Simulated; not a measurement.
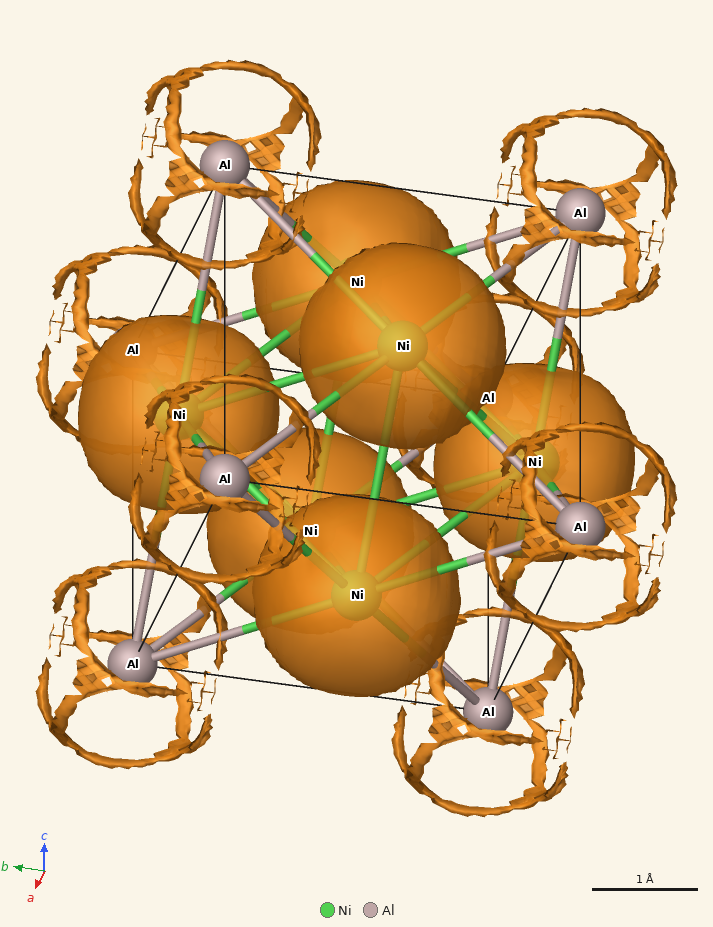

Figure. AlNi₃. Isosurface of the magnetisation density (up minus down) at +0.03 e/Å³ (orange), seen at an oblique angle. Sticks mark near contacts.

Space group Pm-3m; a cell that goes back to a database of computed crystals (as listed there, or changed since), not necessarily the ambient phase; computed pressure about 18 GPa in this cell; spin-polarised.

Computed with Kohn-Sham DFT of a periodic cell, PBE, built-in PAW.

In a PAW calculation such maps are meaningful between the atoms, not at the nuclei.

```
CELL_PARAMETERS angstrom
3.52305 0.00000 0.00000
0.00000 3.52305 0.00000
0.00000 0.00000 3.52305
ATOMIC_POSITIONS crystal
Ni 0.50000 0.50000 0.00000
Ni 0.50000 0.00000 0.50000
Ni 0.00000 0.50000 0.50000
Al 0.00000 0.00000 0.00000
```

Which atoms carry the moments, and with what signs?

The largest spin moments sit on Ni: +1.1 μB (×3) in one cell of 4 atoms, with smaller moments on other sites: Al (up to +0.14 μB): parallel main moments (a ferromagnetic arrangement) in this solution. The cell of the calculation (4 atoms) carries 3.8 μB of net spin moment.

Timing: the PBE single point behind this (4 atoms in its input) needed 2.8 s (wall time) on 2 threads of Intel Xeon Platinum 8259CL (Skylake/Cascade Lake), with a peak memory of 0.37 GiB. The host was shared, so the time is rough. The program was a development build.
